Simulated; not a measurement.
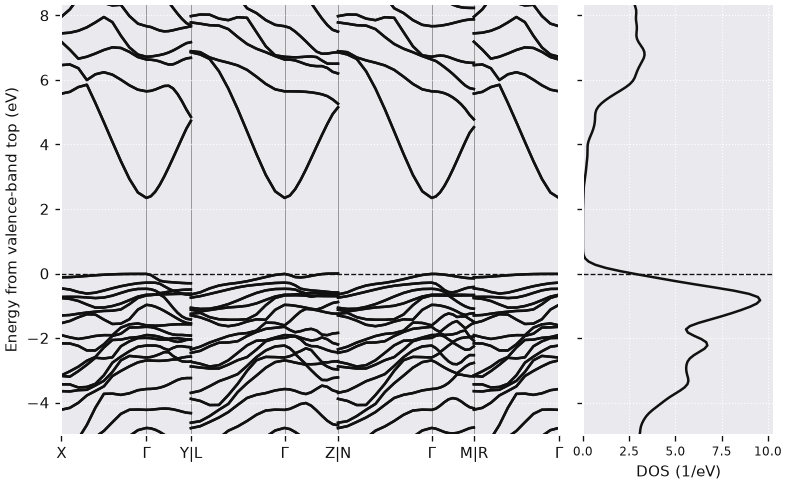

Band structure and density of states. Energies are counted from the top of the valence band. The DOS curve is built from the levels of the k mesh with Gaussians 0.55 eV wide, which also blur the band edges; ripples of that width can come from the mesh.

> Which system does the plot belong to?
A. NiAs-type TlF, space group P6_3/mmc, 4 atoms in the cell, relaxed with r2SCAN (a = 3.775 Å, c = 6.964 Å (hexagonal axes)); PBE
B. NiAs-type HfN, space group P6_3/mmc (No. 194), 4 atoms in the cell (a = 3.134 Å, c = 5.417 Å (hexagonal axes)); PBEsol
C. Ga₂O₃, space group C2/m (No. 12), 10 atoms in the primitive cell (a = 6.29 Å, b = 6.29 Å, c = 5.80 Å, α = 103.41°, β = 103.41°, γ = 27.93°); PBEsol+SOC

C. The material is gapped. The gap along this path is 2.34 eV, from the valence-band top at Z to the conduction-band bottom at Γ; the smallest direct gap, at Γ, is only slightly larger at 2.35 eV. At Γ the top valence band lies only 0.01 eV lower. The top valence band spans 0.6 eV and the lowest conduction band 4.5 eV. The direct gaps are 2.35 eV at Γ and 5.69 eV at X.

Level of theory: PBEsol, built-in PAW, spin-orbit coupling, no magnetisation, 9×9×5 k mesh, 420 eV cutoff.

The PAW data sets were made with another functional. LDA, GGA and most meta-GGA functionals understate gaps. In reduced coordinates of the cell that was run, X is (0, 0.5, 0), Y is (0, 0, −0.5), L is (0, 0.5, −0.5), Z is (−0.5, −0.5, 0.5), N is (−0.5, 0, 0.5), M is (−0.5, −0.5, 0) and R is (−0.5, 0, 0).

Wall-clock times: PBE band structure (4 atoms), 11 s on 2 threads of Intel Xeon at 2.5 GHz (Skylake/Cascade Lake); PBEsol band structure (4 atoms), 12 s on one thread of Intel Xeon at 2.3 GHz; PBEsol band structure with spin-orbit coupling (10 atoms), 2.5 min on 4 threads of Intel Xeon Platinum 8375C (Ice Lake). Each time covers all that its run computed. The hosts were shared, so the times are rough. The program was a development build.
